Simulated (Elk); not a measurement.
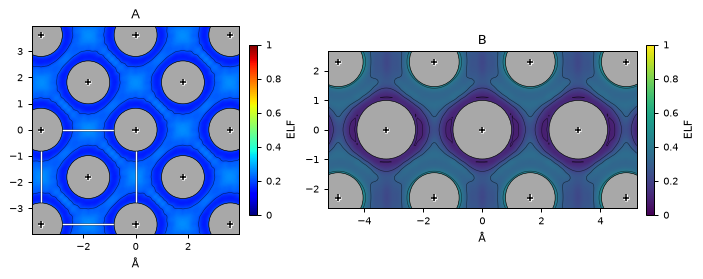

The ELF of 2 systems, each on a plane through atoms (crosses mark nuclei in the plane; grey discs cover the cores).

The calculation used DFT, PBE, all-electron APW+lo, Dirac cores, scalar-relativistic bands in Elk.

System 1: TiAu, the (11̄0) plane of the conventional cell. Space group Pm-3m; computed without spin polarisation.

```yaml
crystal:
  lattice:
    - [3.25400, 0.00000, 0.00000]
    - [0.00000, 3.25400, 0.00000]
    - [0.00000, 0.00000, 3.25400]
  atoms:
    - { symbol: Ti, position: [0.00000, 0.00000, 0.00000] }
    - { symbol: Au, position: [0.50000, 0.50000, 0.50000] }
```

System 2: Cu, the (100) plane of the conventional cell. Space group Fm-3m; computed without spin polarisation.

```
Cu
1.0
     3.61500    0.00000    0.00000
     0.00000    3.61500    0.00000
     0.00000    0.00000    3.61500
Cu
4
Direct
  0.00000 0.00000 0.00000
  0.50000 0.50000 0.00000
  0.50000 0.00000 0.50000
  0.00000 0.50000 0.50000
```

Match each panel to its system.

Panel A is system 2, Cu: the plane holds Cu. Cu–Cu (2.56 Å): the ELF is about 0.25 at the midpoint: no localised pair shows between them. Panel B is system 1, TiAu: the plane holds Ti and Au. Ti–Au (2.82 Å): the ELF is about 0.30 at the midpoint.

Run times: of two timed runs behind this, the shorter needed 26 s of wall time and the longer 54 s, on one thread of Arm Neoverse V2. Launch command: `OMP_NUM_THREADS=1 elk`. The hosts were shared with other jobs, which can slow a run.
